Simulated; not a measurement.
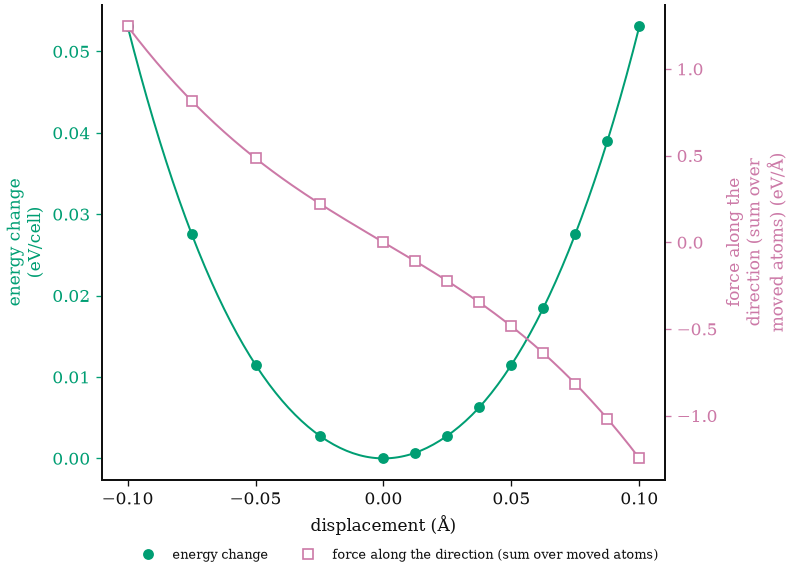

The plot gives the computed energy change and force along the direction (sum over moved atoms) against displacement for Ta₂O₅, space group Cmmm (No. 65).

Cell as given: a = 3.838 Å, b = 3.858 Å, c = 6.794 Å, α = 90.00°, β = 106.42°, γ = 90.00°; 7 atoms.

How it was computed, with an electronic-structure code: all atoms of one element of a crystal moved along a line, all else fixed, by plane-wave density functional theory with PAW datasets, free energies less that of the undisturbed cell; scalar-relativistic. Level: r2SCAN, no spin polarisation.

```
       setting                                         value
   wave cutoff                                        500 eV
        k mesh                                         6×6×4
   occupations                                      Gaussian
smearing width                                       0.05 eV
       k shift                        (0, 0, 0) (mesh steps)
         start                                       relaxed
 moved element                                             O
     direction  (0.7071, -0.7071, 0) (Cartesian unit vector)
```

The points at displacement −0.075, −0.025, 0.05 and 0.1 follow from computed ones by symmetry.

The numbers behind the figure:

```
displacement (Å)  energy change (eV/cell)  force along the direction (sum over moved atoms) (eV/Å)
         -0.1000                   0.0531                                                     1.25
         -0.0750                   0.0276                                                     0.82
         -0.0500                   0.0115                                                     0.48
         -0.0250                   0.0028                                                     0.22
          0.0000                   0.0000                                                     0.00
          0.0125                   0.0007                                                    -0.11
          0.0250                   0.0028                                                    -0.22
          0.0375                   0.0063                                                    -0.35
          0.0500                   0.0115                                                    -0.48
          0.0625                   0.0185                                                    -0.64
          0.0750                   0.0276                                                    -0.82
          0.0875                   0.0390                                                    -1.02
          0.1000                   0.0531                                                    -1.25
```

Run times: 9 of the runs behind this (r2SCAN single point; inputs of 7 atoms) needed 9.2 to 33 s of wall time each (median 24 s), on 2 threads of Intel Xeon 6975P-C (Granite Rapids) or Intel Xeon Platinum 8259CL (Skylake/Cascade Lake). Launch command: `dft run input.yaml --threads 2 --pin off --max-ram 5120MiB --backend cpu --events-out ev --progress --plain --runs-dir out`. The hosts were shared, so the times are rough. The program was a development build.
